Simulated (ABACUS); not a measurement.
## Ge: 7 runs along one coordinate

System: Ge (I4₁/amd, 2 atoms in the cell).
Method: Kohn-Sham DFT of a periodic cell, BP86, GBRV ultrasoft 1.5 PBE, no spin polarisation (ABACUS 3.10.1).

The 7 runs differ only in the geometry, by an even scaling of the cell at fixed fractional positions. The structure derives from a Materials Project entry.

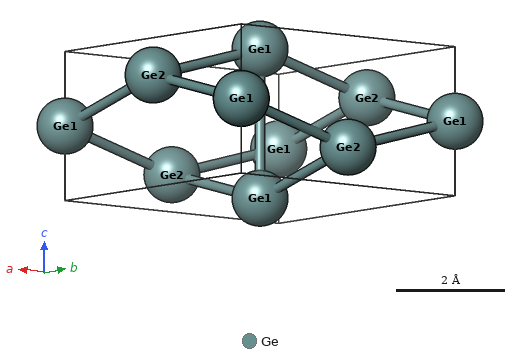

Figure 1. The structure of run 4 (ball-and-stick view of the cell 2 times as large as that of the calculation, set on its symmetry axes, seen at an oblique angle; atoms are numbered from 1 in the order of the input).

**Input of run 4**
```
INPUT_PARAMETERS
suffix              Ge
calculation         scf
basis_type          pw
pseudo_dir          ./
symmetry            1
dft_functional      GGA_X_B88+GGA_C_P86
ecutwfc             40
pseudo_rcut         10
nspin               1
nbands              18
ks_solver           dav
smearing_method     fd
smearing_sigma      0.00367493
scf_thr             1e-08
scf_nmax            100
mixing_type         broyden
mixing_beta         0.7
cal_force           1
cal_stress          1
ecutrho             320
kpar                4
```

**File STRU of run 4**
```
ATOMIC_SPECIES
Ge 72.6300 ge_pbe_v1.4.uspp.F.UPF

LATTICE_CONSTANT
1.8897261246

LATTICE_VECTORS
-2.5744897190 2.5744897190 1.3974126432
2.5744897190 -2.5744897190 1.3974126432
2.5744897190 2.5744897190 -1.3974126432

ATOMIC_POSITIONS
Direct

Ge
0.0
2
0.5000000000 0.5000000000 0.0000000000 1 1 1
0.2500000000 0.7500000000 0.5000000000 1 1 1
```

**File KPT of run 4**
```
K_POINTS
0
Gamma
9 9 9 0 0 0
```

Command:
```bash
OMP_NUM_THREADS=1 mpirun -np 4 abacus > log
```

Run 5 differs from it as follows:
```diff
--2.5744897190 2.5744897190 1.3974126432
-2.5744897190 -2.5744897190 1.3974126432
-2.5744897190 2.5744897190 -1.3974126432
+-2.5915398167 2.5915398167 1.4066673013
+2.5915398167 -2.5915398167 1.4066673013
+2.5915398167 2.5915398167 -1.4066673013
```

**Results, with one run withheld**

| run | volume per atom (Å³) | free energy per atom, from the lowest run given (meV) | pressure (GPa) |
| --- | --- | --- | --- |
| 1 | 17.413 | 63.14 | 10.22 |
| 2 | 17.783 | 42.21 | 8.04 |
| 3 | 18.154 | 26.05 | 6.08 |
| 4 | 18.524 | 14.19 | 4.33 |
| 5 | 18.895 | ? | ? |
| 6 | 19.265 | 1.52 | 1.35 |
| 7 | 19.636 | 0.00 | 0.08 |

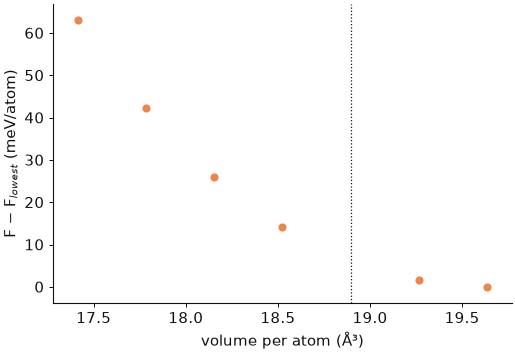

Figure 2. Free energy per atom of the runs given; the dotted line marks run 5.

Estimate the energy of run 5 from the others.

A cubic polynomial in V^(−2/3) (the Birch–Murnaghan form), fitted to the 6 runs given, misses them by at most 0.01 meV per atom. With x = V^(−2/3) − 0.14330 Å⁻², it reads F = 16.687 + 5639.9 x + 4.8419e+05 x² + 1.3167e+06 x³ (meV per atom). At run 5 it gives 6.13 meV per atom, and the run itself gives 6.13. The slope of the fit gives a pressure −dF/dV of 2.71 GPa there, and the run prints 2.76 GPa. The two needn't agree exactly: the fit is approximate, and the printed stress carries an error of its own. The fit has no minimum inside this range.

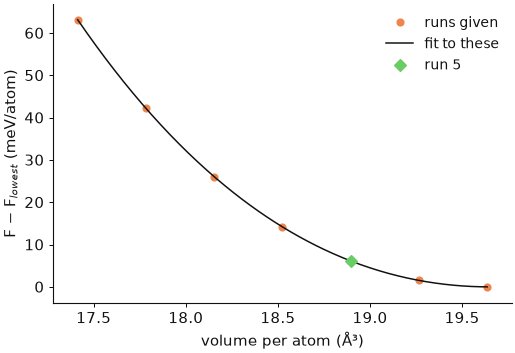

Figure 3. The fit and the withheld run.

**Some lines of the output (run 5)**
```
[...]
                          Volume (Bohr^3) = 255.014
                             Volume (A^3) = 37.7891
 E_Fermi        0.7868628006         10.7058176326
 E_Fermi        0.7841760206         10.6692621157
 E_Fermi        0.7848715035         10.6787246452
 E_Fermi        0.7849351886         10.6795911257
 E_Fermi        0.7850124469         10.6806422787
 E_KS(sigma->0) -427.8403189964      -5821.0661724888
 E_Fermi        0.7850068274         10.6805658209
 final etot is -5821.0696459 eV
 EFERMI = 10.680565821 eV
 TOTAL-PRESSURE: 27.588909 KBAR
 !FINAL_ETOT_IS -5821.0696458688380517 eV
```

Timing: 7 timed runs behind this (BP86 equation of state; inputs of 2 atoms) took 10 to 12 s of wall time each (median 12 s), on 4 MPI ranks of Intel Xeon Platinum 8375C (Ice Lake). The hosts were shared with other jobs.
